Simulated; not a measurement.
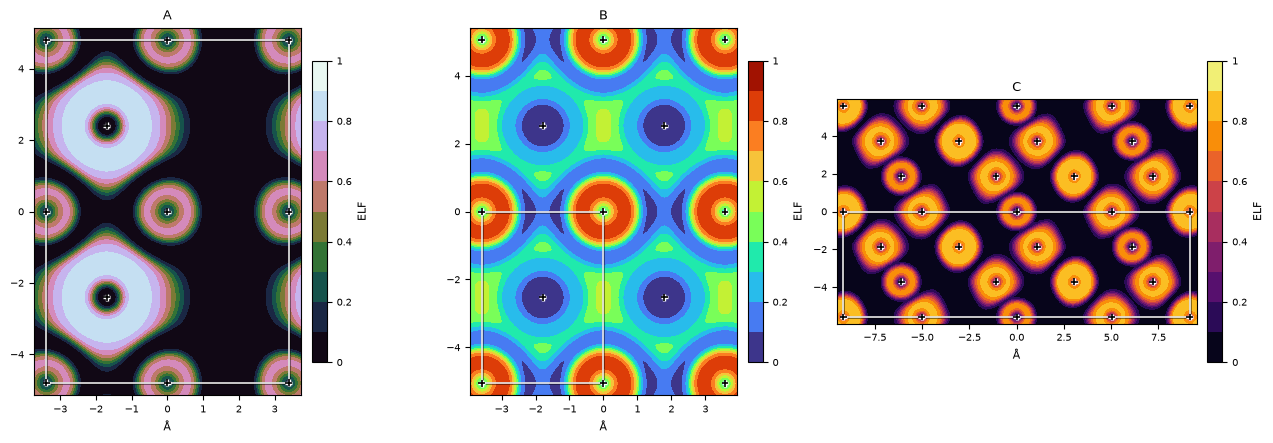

The electron localisation function of 3 systems, each on a plane through atoms (crosses mark nuclei in the plane).

The calculation used DFT PBE, scalar-relativistic, plane waves, PAW.

System 1: Na₂S, the (011) plane of the conventional cell. Space group Fm-3m; changed on purpose from its base cell (volume × 1.10); computed pressure about −2 GPa in this cell.

System 2: YZn, the (011̄) plane of the conventional cell. Space group Pm-3m; computed without spin polarisation.

System 3: KScO₂, the (110) plane of the conventional cell. Space group R-3m; a cell that goes back to a database of computed crystals (as listed there, or changed since), not necessarily the ambient phase.

Question: Which map belongs to which system?

Answer: Panel A is system 1, Na₂S: the plane holds Na and S. Na–S (2.94 Å): the ELF peaks at about 0.85 in the valence shell of S, 0.9 Å from its nucleus, and falls to about 0 next to Na; an ionic contact with no shared pair. Panel B is system 2, YZn: the plane holds Y and Zn. Y–Zn (3.10 Å): the ELF is about 0.20 at the midpoint (no localised pair shows between them). Panel C is system 3, KScO₂: the plane holds K, Sc and O. Sc–O (2.16 Å): the ELF peaks at about 0.80 in the valence shell of O, 0.6 Å from its nucleus, and is about 0.15 at the midpoint (no shared electron pair shows on this line).

Wall times: PBE single point (2 runs, 2 to 3 atoms), 3 to 18 s each; PBE relaxation (4 atoms), 12 s. They ran on one thread of Arm Neoverse V1. Launch command: `dft run input.yaml --threads 1 --pin off --max-ram 2560MiB --backend cpu --events-out ev --progress --plain --runs-dir out`. Each time covers all that its run computed. The hosts were shared, so the times are rough. The program was a development build.
